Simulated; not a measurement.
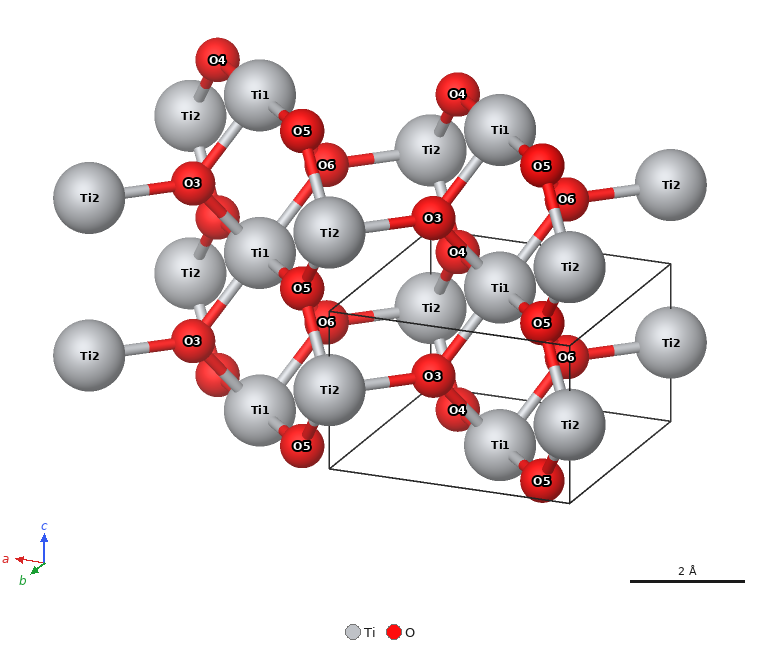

Figure 1. The structure as given in the input (ball-and-stick view of the cell of the calculation, repeated 2 × 1 × 2, seen at an oblique angle; atoms are numbered from 1 in the order of the input).

TiO₂: geometry relaxation (part 1 of 2)

The run: geometry relaxation of TiO₂ (6 atoms in the cell). Method and program: DFT r2SCAN+U, scalar-relativistic, plane waves, PAW, Ueff = 4 eV on Ti d, no spin polarisation.

The structure derives from a Materials Project entry. Figures and captions count atoms from 1; the log counts them from 0 in places.

Log
```
Ti: projections on atomic orbitals take those of the free atom [Ne] 3s2 3p6 3d2 4s2, of charge +0.00 (hamiltonian.pseudopotentials.projection_atoms); the dataset's partial waves leave at most 4.1e-7 of an orbital's norm unspanned inside its sphere
O: projections on atomic orbitals take those of the free atom [He] 2s2 2p4, of charge +0.00 (hamiltonian.pseudopotentials.projection_atoms); the dataset's partial waves leave at most 1.9e-8 of an orbital's norm unspanned inside its sphere
Engine: dft, aarch64-unknown-linux-gnu
Pseudopotentials: kind: paw
Pseudopotential: Ti, paw, valence charge 12, recommended cutoff 500 eV (meta_gga), Ti.paw
Pseudopotential: O, paw, valence charge 6, recommended cutoff 500 eV (meta_gga), O.paw
Functional definition: r2SCAN
  parameter k0 = 0.174
  parameter k1 = 0.065
  parameter a1 = 4.9479
  exchange = r2scan_x(k0 = k0, k1 = k1, a1 = a1)
  correlation = r2scan_c
Crystal: 6 atoms, lattice volume = 62.613 Å³
Basis set: ecut = 500 eV, 1559 PW (Γ), exchange–correlation on 144×144×96 points (64 copies of the dense FFT grid, shifted against one another)
Bands: 30, of which v1, the nominal top of the filled ones, is band 24 counted from 1 (23 counted from 0)
Symmetry: 16 space group operations
Space group: P42/mnm (ITA 136), of the structure as read, at distance tolerance 4.0e-5 Å
k-points: 50 of 288
Non-local potential: Ti, projectors of the file, l = 0: 3, l = 1: 2, l = 2: 3, l = 3: 1
Non-local potential: O, projectors of the file, l = 0: 2, l = 1: 2, l = 2: 1
PAW form: soft (Blöchl's): semilocal exchange-correlation on the pseudo side does not see the compensation charge
PAW frozen core: Ti, regenerated for the run's functional (the file was generated under x = pbe(κ = 0.804, μ = 0.2195149727645171), c = pbe(β = 0.06672455060314922))
PAW frozen core: O, regenerated for the run's functional (the file was generated under x = pbe(κ = 0.804, μ = 0.2195149727645171), c = pbe(β = 0.06672455060314922))
PAW one-centre angular grid: Ti, 590 points (default); XC on 160 Gauss nodes
PAW one-centre angular grid: O, 302 points (default); XC on 160 Gauss nodes
Initial density: superposition of atomic densities (chi_scale 0.1, normalization cell, long waves of neutral atoms under a Hubbard term (reshape's long-wave potential 0.00 eV rms, cloud 2.26 Å wide))
Initial wavefunctions: pseudopotential atomic-orbital guess
Functional: x = r2scan, c = r2scan; τ floored in thin density (d = 2e-4 eV/Å³)
SCF iter   1: F=—  HF=-7286.819127 eV  |F-HF|=—  |Δ(HF+E_count)|=         —  Δρ=1.10e-1  dr2=8.04e0  dr2_τ=1.11e0  ethr=3.10e-3  ⟨swp⟩=5.8  Hψ=6139  notcnv=0
preconditioner: auto → Resta (q_TF=auto, 2.610 Å⁻¹)  ε∞=6.2  [insulator: Δε(μ)=3.955 eV  Ē_g=11.621 eV  σ=0.020 eV  W_gap=1.00  n_scr=18 (ndim 8)  ℏωp=26.5 eV  f_vac=0.000  D(μ)=0.00/eV (n_scr^D=0)  ε∞_Penn≈6.2]
SCF iter   2: F=—  HF=-7285.949332 eV  |F-HF|=—  |Δ(HF+E_count)|=   8.70e-1  Δρ=4.99e-2  dr2=7.00e-1  dr2_τ=3.87e-1  ethr=3.10e-3  ⟨swp⟩=3.0  Hψ=3408  notcnv=0  defer=78
SCF iter   3: F=—  HF=-7286.101034 eV  |F-HF|=—  |Δ(HF+E_count)|=   1.52e-1  Δρ=2.59e-2  dr2=2.57e-1  dr2_τ=1.86e-2  ethr=1.46e-3  ⟨swp⟩=2.1  Hψ=2192  notcnv=0  defer=78
SCF iter   4: F=—  HF=-7286.185650 eV  |F-HF|=—  |Δ(HF+E_count)|=   8.46e-2  Δρ=9.26e-3  dr2=3.43e-2  dr2_τ=3.28e-3  ethr=5.36e-4  ⟨swp⟩=2.5  Hψ=2344  notcnv=0  defer=78
SCF iter   5: F=—  HF=-7286.193543 eV  |F-HF|=—  |Δ(HF+E_count)|=   7.89e-3  Δρ=1.95e-3  dr2=1.98e-3  dr2_τ=1.28e-4  ethr=7.15e-5  ⟨swp⟩=2.9  Hψ=2378  notcnv=0  defer=78
SCF iter   6: F=—  HF=-7286.193801 eV  |F-HF|=—  |Δ(HF+E_count)|=   2.58e-4  Δρ=4.70e-4  dr2=1.54e-4  dr2_τ=8.97e-6  ethr=4.12e-6  ⟨swp⟩=2.3  Hψ=2270  notcnv=0  defer=78
SCF iter   7: F=—  HF=-7286.193788 eV  |F-HF|=—  |Δ(HF+E_count)|=   1.35e-5  Δρ=6.41e-5  dr2=4.23e-6  dr2_τ=2.47e-7  ethr=3.22e-7  ⟨swp⟩=2.3  Hψ=2365  notcnv=0  defer=78
SCF iter   8: F=—  HF=-7286.193785 eV  |F-HF|=—  |Δ(HF+E_count)|=   2.59e-6  Δρ=2.41e-5  dr2=4.08e-7  dr2_τ=1.87e-8  ethr=8.81e-9  ⟨swp⟩=2.5  Hψ=2248  notcnv=0  defer=78
SCF iter   9: F=-7286.193785 eV  HF=-7286.193785 eV  |F-HF|=2.08e-8  |Δ(HF+E_count)|=   1.05e-8  Δρ=6.17e-6  dr2=2.70e-8  dr2_τ=2.03e-9  ethr=2.08e-10  ⟨swp⟩=14.2  Hψ=10457  notcnv=0
SCF 1 converged in 9 iterations: F = -7286.193785 eV  dr2 = 2.70e-8
  greatest PAW one-centre occupation: 1.000 electrons in one spin orbital (limit 2), on the Ti atom at site 0 (counted from 0), in its partial waves of l = 0
relax step   1: F+E_penalty+E_count = -7286.19378541 eV  Δ(F+E_penalty+E_count) = +0.000e0 eV  max|allowed force component| = 3.951e-2 eV/Å  Δτ_max = 0.0000 Å  P = +2.821 GPa  Ω = 62.613 Å³  (9 SCF iters, dr2 threshold 1.00e-7 eV, accepted)
Crystal: 6 atoms, lattice volume = 63.096 Å³
Basis set: ecut = 500 eV, 1583 PW (Γ), exchange–correlation on 144×144×96 points (64 copies of the dense FFT grid, shifted against one another)
Initial density: handed on by an earlier stage of this run
Initial wavefunctions: those handed on with the density
iter 1 solved again at ethr=2.25e-6 eV; its pass at ethr=3.10e-3 eV (dr2=1.08e-3 eV) is discarded
SCF iter   1: F=—  HF=-7286.200184 eV  |F-HF|=—  |Δ(HF+E_count)|=         —  Δρ=1.77e-3  dr2=1.12e-3  dr2_τ=1.93e-2  ethr=2.25e-6  ⟨swp⟩=2.0  Hψ=9602  notcnv=0
preconditioner: auto → Resta (q_TF=auto, 2.607 Å⁻¹)  ε∞=7.4  [insulator: Δε(μ)=2.710 eV  Ē_g=10.437 eV  σ=0.020 eV  W_gap=1.00  n_scr=18 (ndim 8)  ℏωp=26.4 eV  f_vac=0.019  D(μ)=0.00/eV (n_scr^D=0)  ε∞_Penn≈7.4]
SCF iter   2: F=—  HF=-7286.204744 eV  |F-HF|=—  |Δ(HF+E_count)|=   4.56e-3  Δρ=8.88e-4  dr2=3.13e-4  dr2_τ=4.35e-5  ethr=2.25e-6  ⟨swp⟩=2.0  Hψ=2831  notcnv=0
SCF iter   3: F=—  HF=-7286.204832 eV  |F-HF|=—  |Δ(HF+E_count)|=   8.79e-5  Δρ=3.62e-4  dr2=6.62e-5  dr2_τ=1.03e-5  ethr=6.52e-7  ⟨swp⟩=2.2  Hψ=2500  notcnv=0
SCF iter   4: F=—  HF=-7286.204847 eV  |F-HF|=—  |Δ(HF+E_count)|=   1.55e-5  Δρ=1.21e-4  dr2=6.63e-6  dr2_τ=6.66e-7  ethr=1.38e-7  ⟨swp⟩=2.1  Hψ=2267  notcnv=0
SCF iter   5: F=—  HF=-7286.204852 eV  |F-HF|=—  |Δ(HF+E_count)|=   4.50e-6  Δρ=4.95e-5  dr2=1.37e-6  dr2_τ=1.65e-7  ethr=1.38e-8  ⟨swp⟩=2.0  Hψ=2268  notcnv=0
SCF iter   6: F=-7286.204852 eV  HF=-7286.204852 eV  |F-HF|=1.82e-8  |Δ(HF+E_count)|=   6.08e-8  Δρ=8.03e-6  dr2=3.80e-8  dr2_τ=3.60e-9  ethr=1.25e-9  ⟨swp⟩=9.9  Hψ=10174  notcnv=0
SCF 2 converged in 6 iterations: F = -7286.204852 eV  dr2 = 3.80e-8
  greatest PAW one-centre occupation: 1.000 electrons in one spin orbital (limit 2), on the Ti atom at site 1 (counted from 0), in its partial waves of l = 0
relax step   2: F+E_penalty+E_count = -7286.20485179 eV  Δ(F+E_penalty+E_count) = -1.107e-2 eV  max|allowed force component| = 6.494e-2 eV/Å  Δτ_max = 0.0092 Å  P = +0.741 GPa  Ω = 63.096 Å³  energy of the carried Pulay correction = -3.225e-4 eV  (6 SCF iters, dr2 threshold 6.00e-7 eV, accepted)
Crystal: 6 atoms, lattice volume = 63.262 Å³
Basis set: ecut = 500 eV, 1591 PW (Γ), exchange–correlation on 144×144×96 points (64 copies of the dense FFT grid, shifted against one another)
iter 1 solved again at ethr=5.20e-7 eV; its pass at ethr=3.10e-3 eV (dr2=2.49e-4 eV) is discarded
SCF iter   1: F=—  HF=-7286.205558 eV  |F-HF|=—  |Δ(HF+E_count)|=         —  Δρ=6.53e-4  dr2=2.24e-4  dr2_τ=1.70e-3  ethr=5.20e-7  ⟨swp⟩=2.0  Hψ=8245  notcnv=0
preconditioner: auto → Resta (q_TF=auto, 2.606 Å⁻¹)  ε∞=7.4  [insulator: Δε(μ)=2.702 eV  Ē_g=10.427 eV  σ=0.020 eV  W_gap=1.00  n_scr=18 (ndim 8)  ℏωp=26.4 eV  f_vac=0.019  D(μ)=0.00/eV (n_scr^D=0)  ε∞_Penn≈7.4]
SCF iter   2: F=—  HF=-7286.205858 eV  |F-HF|=—  |Δ(HF+E_count)|=   3.00e-4  Δρ=2.77e-4  dr2=4.80e-5  dr2_τ=7.50e-6  ethr=4.67e-7  ⟨swp⟩=2.0  Hψ=2300  notcnv=0
SCF iter   3: F=—  HF=-7286.205857 eV  |F-HF|=—  |Δ(HF+E_count)|=   1.74e-6  Δρ=1.53e-4  dr2=1.69e-5  dr2_τ=9.03e-7  ethr=1.00e-7  ⟨swp⟩=1.4  Hψ=1613  notcnv=0
SCF iter   4: F=-7286.205856 eV  HF=-7286.205855 eV  |F-HF|=1.25e-7  |Δ(HF+E_count)|=   1.26e-6  Δρ=3.14e-5  dr2=5.44e-7  dr2_τ=4.95e-8  ethr=1.25e-9  ⟨swp⟩=7.5  Hψ=10108  notcnv=0
SCF 3 converged in 4 iterations: F = -7286.205856 eV  dr2 = 5.44e-7
relax step   3: F+E_penalty+E_count = -7286.20585554 eV  Δ(F+E_penalty+E_count) = -1.004e-3 eV  max|allowed force component| = 1.585e-2 eV/Å  Δτ_max = 0.0027 Å  P = +0.066 GPa  Ω = 63.262 Å³  energy of the carried Pulay correction = -4.327e-4 eV  (4 SCF iters, dr2 threshold 6.00e-7 eV, accepted)
Crystal: 6 atoms, lattice volume = 63.275 Å³
iter 1 solved again at ethr=1.89e-8 eV; its pass at ethr=3.10e-3 eV (dr2=9.06e-6 eV) is discarded
SCF iter   1: F=—  HF=-7286.205889 eV  |F-HF|=—  |Δ(HF+E_count)|=         —  Δρ=1.08e-4  dr2=9.26e-6  dr2_τ=6.68e-5  ethr=1.89e-8  ⟨swp⟩=2.3  Hψ=7787  notcnv=0
preconditioner: auto → Resta (q_TF=auto, 2.606 Å⁻¹)  ε∞=7.4  [insulator: Δε(μ)=2.701 eV  Ē_g=10.429 eV  σ=0.020 eV  W_gap=1.00  n_scr=18 (ndim 8)  ℏωp=26.4 eV  f_vac=0.018  D(μ)=0.00/eV (n_scr^D=0)  ε∞_Penn≈7.4]
SCF iter   2: F=—  HF=-7286.205889 eV  |F-HF|=—  |Δ(HF+E_count)|=   8.25e-8  Δρ=6.52e-5  dr2=3.79e-6  dr2_τ=1.02e-7  ethr=1.89e-8  ⟨swp⟩=2.8  Hψ=2523  notcnv=0
SCF iter   3: F=—  HF=-7286.205888 eV  |F-HF|=—  |Δ(HF+E_count)|=   9.33e-7  Δρ=1.84e-5  dr2=1.26e-7  dr2_τ=1.81e-8  ethr=7.91e-9  ⟨swp⟩=2.0  Hψ=2300  notcnv=0
SCF iter   4: F=-7286.205888 eV  HF=-7286.205888 eV  |F-HF|=3.26e-9  |Δ(HF+E_count)|=   5.52e-8  Δρ=6.73e-6  dr2=2.51e-8  dr2_τ=1.54e-9  ethr=1.61e-10  ⟨swp⟩=7.8  Hψ=8077  notcnv=0
SCF 4 converged in 4 iterations: F = -7286.205888 eV  dr2 = 2.51e-8
relax step   4: F+E_penalty+E_count = -7286.20588817 eV  Δ(F+E_penalty+E_count) = -3.263e-5 eV  max|allowed force component| = 6.048e-3 eV/Å  Δτ_max = 0.0006 Å  P = -0.016 GPa  Ω = 63.275 Å³  energy of the carried Pulay correction = -4.412e-4 eV  (4 SCF iters, dr2 threshold 7.75e-8 eV, accepted)
iter 1 solved again at ethr=1.55e-8 eV; its pass at ethr=3.10e-3 eV (dr2=7.46e-6 eV) is discarded
SCF iter   1: F=—  HF=-7286.205908 eV  |F-HF|=—  |Δ(HF+E_count)|=         —  Δρ=1.09e-4  dr2=8.01e-6  dr2_τ=4.09e-5  ethr=1.55e-8  ⟨swp⟩=2.1  Hψ=8029  notcnv=0
preconditioner: auto → Resta (q_TF=auto, 2.606 Å⁻¹)  ε∞=7.4  [insulator: Δε(μ)=2.700 eV  Ē_g=10.430 eV  σ=0.020 eV  W_gap=1.00  n_scr=18 (ndim 8)  ℏωp=26.4 eV  f_vac=0.017  D(μ)=0.00/eV (n_scr^D=0)  ε∞_Penn≈7.4]
SCF iter   2: F=—  HF=-7286.205911 eV  |F-HF|=—  |Δ(HF+E_count)|=   2.96e-6  Δρ=6.01e-5  dr2=2.32e-6  dr2_τ=1.55e-7  ethr=1.55e-8  ⟨swp⟩=2.9  Hψ=2954  notcnv=0
SCF iter   3: F=—  HF=-7286.205911 eV  |F-HF|=—  |Δ(HF+E_count)|=   4.31e-7  Δρ=3.35e-5  dr2=7.14e-7  dr2_τ=1.07e-7  ethr=4.84e-9  ⟨swp⟩=2.0  Hψ=2300  notcnv=0
SCF iter   4: F=—  HF=-7286.205911 eV  |F-HF|=—  |Δ(HF+E_count)|=   9.07e-8  Δρ=1.00e-5  dr2=2.84e-8  dr2_τ=2.58e-9  ethr=1.49e-9  ⟨swp⟩=2.0  Hψ=2149  notcnv=0
SCF iter   5: F=-7286.205911 eV  HF=-7286.205911 eV  |F-HF|=9.82e-11  |Δ(HF+E_count)|=   1.79e-8  Δρ=1.95e-6  dr2=1.75e-9  dr2_τ=5.52e-10  ethr=1.85e-11  ⟨swp⟩=7.7  Hψ=7971  notcnv=0
SCF 5 converged in 5 iterations: F = -7286.205911 eV  dr2 = 1.75e-9
relax step   5: F+E_penalty+E_count = -7286.20591073 eV  Δ(F+E_penalty+E_count) = -2.256e-5 eV  max|allowed force component| = 1.689e-4 eV/Å  Δτ_max = 0.0004 Å  P = -0.001 GPa  Ω = 63.262 Å³  energy of the carried Pulay correction = -4.327e-4 eV  (5 SCF iters, dr2 threshold 8.86e-9 eV, accepted)
Initial wavefunctions: pseudopotential atomic-orbital guess (no wavefunctions were taken with the density)
iter 1 solved again at ethr=4.88e-9 eV; its pass at ethr=3.10e-3 eV (dr2=2.34e-6 eV) is discarded
SCF iter   1: F=—  HF=-7286.206307 eV  |F-HF|=—  |Δ(HF+E_count)|=         —  Δρ=1.46e-4  dr2=3.40e-7  dr2_τ=7.85e-7  ethr=4.88e-9  ⟨swp⟩=3.4  Hψ=10835  notcnv=0
preconditioner: auto → Resta (q_TF=auto, 2.606 Å⁻¹)  ε∞=7.4  [insulator: Δε(μ)=2.699 eV  Ē_g=10.429 eV  σ=0.020 eV  W_gap=1.00  n_scr=18 (ndim 8)  ℏωp=26.4 eV  f_vac=0.017  D(μ)=0.00/eV (n_scr^D=0)  ε∞_Penn≈7.4]
SCF iter   2: F=—  HF=-7286.206331 eV  |F-HF|=—  |Δ(HF+E_count)|=   2.34e-5  Δρ=7.43e-5  dr2=9.31e-8  dr2_τ=1.82e-6  ethr=7.09e-10  ⟨swp⟩=2.0  Hψ=2296  notcnv=0
SCF iter   3: F=—  HF=-7286.206335 eV  |F-HF|=—  |Δ(HF+E_count)|=   4.53e-6  Δρ=6.90e-6  dr2=2.22e-8  dr2_τ=5.37e-9  ethr=1.94e-10  ⟨swp⟩=2.0  Hψ=2513  notcnv=0
SCF iter   4: F=—  HF=-7286.206335 eV  |F-HF|=—  |Δ(HF+E_count)|=   1.29e-9  Δρ=1.33e-6  dr2=6.15e-10  dr2_τ=1.56e-10  ethr=4.63e-11  ⟨swp⟩=2.2  Hψ=2054  notcnv=0
SCF iter   5: F=—  HF=-7286.206335 eV  |F-HF|=—  |Δ(HF+E_count)|=  1.78e-10  Δρ=4.94e-7  dr2=1.38e-10  dr2_τ=1.72e-11  ethr=1.28e-12  ⟨swp⟩=2.4  Hψ=2602  notcnv=0
SCF iter   6: F=-7286.206335 eV  HF=-7286.206335 eV  |F-HF|=1.82e-12  |Δ(HF+E_count)|=  1.82e-12  Δρ=8.83e-8  dr2=4.29e-12  dr2_τ=6.71e-13  ethr=1.00e-12  ⟨swp⟩=6.0  Hψ=6405  notcnv=0
SCF 6 converged in 6 iterations: F = -7286.206335 eV  dr2 = 4.29e-12
relax step   6: F+E_penalty+E_count = -7286.20633511 eV  Δ(F+E_penalty+E_count) = -4.244e-4 eV  max|allowed force component| = 1.129e-4 eV/Å  Δτ_max = 0.0000 Å  P = -0.007 GPa  Ω = 63.262 Å³  stress off target by 7.16e-3 GPa  SCF on the basis re-selected at this cell (its energy is not comparable with the rows above)  (6 SCF iters)
```

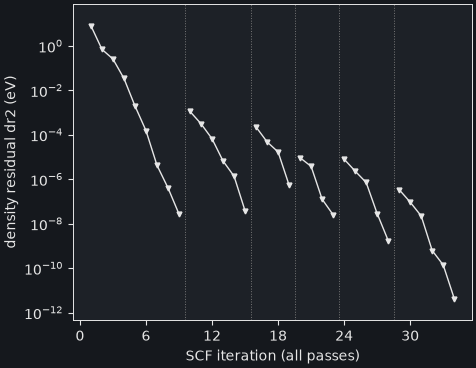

Figure 2. Convergence of the self-consistent field: density residual dr2 against the SCF iteration. The dotted lines part the SCF passes of the relaxation: geometry steps, rejected trials and re-solves on a re-selected basis. The 6 passes take 4 to 9 iterations each, 34 in all.

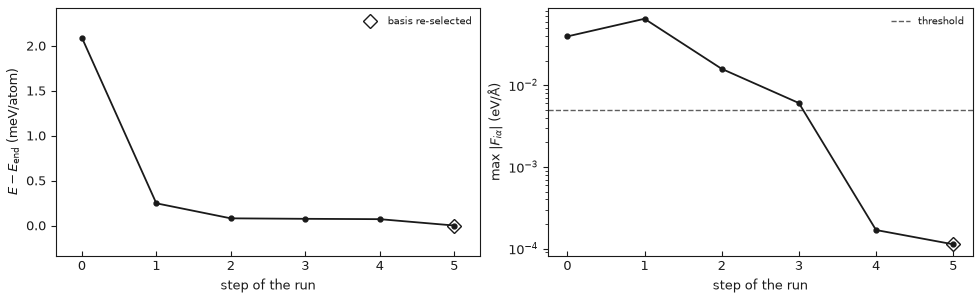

Figure 3. Progress of the relaxation, step by step (the first geometry is step 0 here and step 1 in the log).

Timing: a run of the r2SCAN+U cell relaxation behind this (6 atoms in its input) took 3.5 min (wall time) on one thread of Intel Xeon at 2.5 GHz (Skylake/Cascade Lake), with a peak memory of 0.66 GiB. Command: `dft run input.yaml --threads 1 --pin off --max-ram 2560MiB --backend cpu --events-out ev --progress --plain --runs-dir out`. The host was shared with other jobs. The program was a development build.
